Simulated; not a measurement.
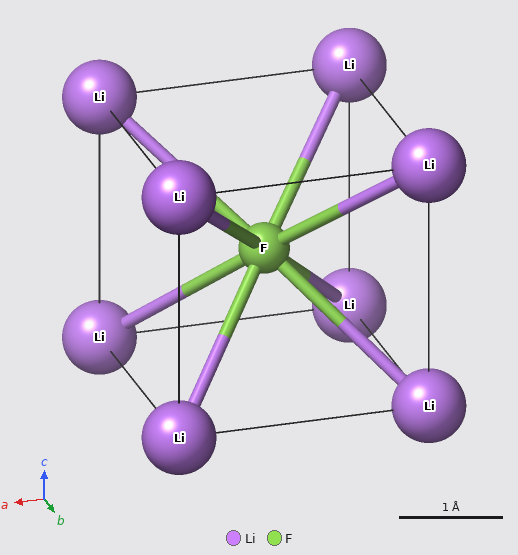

Ball-and-stick drawing of the structure, looking from a general direction. The lines enclose the simulation cell; boundary atoms appear with their images.

Here is the input:
```yaml
crystal:
  lattice:
    - [2.559533, 0.0, 0.0]
    - [0.0, 2.559533, 0.0]
    - [0.0, 0.0, 2.559533]
  atoms:
    - { symbol: Li, position: [0.0, 0.0, 0.0] }
    - { symbol: F, position: [0.5, 0.5, 0.5146511102] }
basis:
  ecutwfc: 500
kpoints:
  mp_grid: { grid: [10, 10, 10] }
hamiltonian:
  xc: r2scan
scf:
  occupations: { method: gaussian, width: 0.05 }
output:
  forces: true
  stress: true
  eigenvalues: true
```
Run as:
```sh
dft run input.yaml --threads 1 --pin off --max-ram 1228MiB --backend cpu --events-out ev --progress --plain --runs-dir out
```

Electronic-structure method: DFT r2SCAN, scalar-relativistic, plane waves, PAW. Parameters: an energy cutoff of 500 eV, k-point mesh 10×10×10, Gaussian smearing of 0.05 eV, no spin polarisation.

Predict the gap.

Answer. An insulator at this level, with a gap of 8.46 eV on the k-mesh (the true edges may lie between mesh points, so the gap can be somewhat smaller).

What is the computed pressure?

Answer. The computed pressure is -3.5 GPa (stretched: it would shrink).

Starting structure: a structure listed in the Materials Project. The cell was then strained or its atoms displaced on purpose. The program was used for an electronic-structure calculation on it.

Time and hardware: the r2SCAN single point behind this (2 atoms in its input) took 1.9 s (wall time) on one thread (processor not recorded). The program was a development build.
